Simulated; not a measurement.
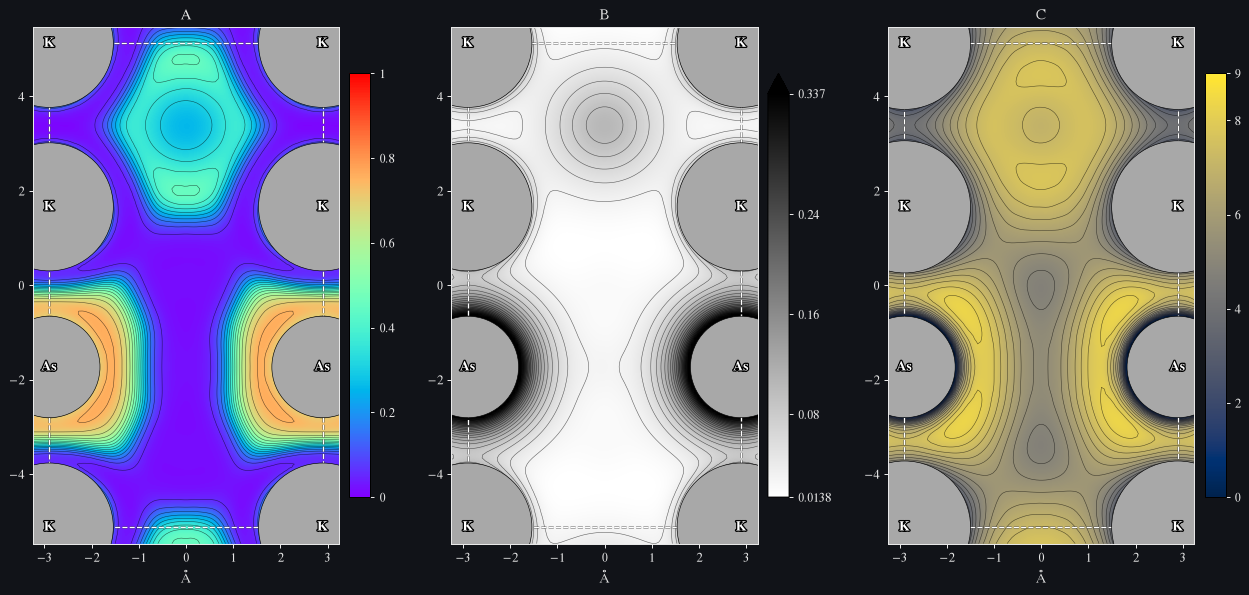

K$_{3}$As: 3 fields on the (100) plane of the conventional cell, with unlabelled colour scales. Grey discs cover the atomic cores.

Space group P6₃/mmc; a cell that goes back to a database of computed crystals (as listed there, or changed since), not necessarily the ambient phase; started from the database structure prototype, which need not be the ambient phase.

Method: DFT, dielectric-dependent PBE0 (fraction 1/eps_inf of PBE), plane waves, PAW.

```yaml
crystal:
  lattice:
    - [5.78986, 0.00000, 0.00000]
    - [-2.89493, 5.01416, 0.00000]
    - [0.00000, 0.00000, 10.24784]
  atoms:
    - { symbol: K, position: [0.33333, 0.66667, 0.91899] }
    - { symbol: K, position: [0.66667, 0.33333, 0.41899] }
    - { symbol: K, position: [0.00000, 0.00000, 0.25000] }
    - { symbol: K, position: [0.00000, 0.00000, 0.75000] }
    - { symbol: K, position: [0.33333, 0.66667, 0.58101] }
    - { symbol: K, position: [0.66667, 0.33333, 0.08101] }
    - { symbol: As, position: [0.66667, 0.33333, 0.75000] }
    - { symbol: As, position: [0.33333, 0.66667, 0.25000] }
```

> The panels show electron localisation function, electrostatic potential energy of an electron and valence pseudo-density in some order. Assign them.

Panel A: electron localisation function. Panel B: valence pseudo-density. Panel C: electrostatic potential energy of an electron (low next to the atoms, rising into the space between them). From the grid: K–As (3.39 Å): ρ is about 0.1 e/Å³ halfway, with its minimum of 0.08 e/Å³ about 1.5 Å from K; the ELF peaks at about 0.75 in the valence shell of As, 1.3 Å from its nucleus, and drops to about 0.05 between the two atoms: no shared electron pair shows on this line.

Cost: the run behind this (8 atoms in its input) took 3.5 min on one NVIDIA H100 GPU, with 2 threads of AMD EPYC 7R13 (Zen 3). The host was shared, and the program was a development build.
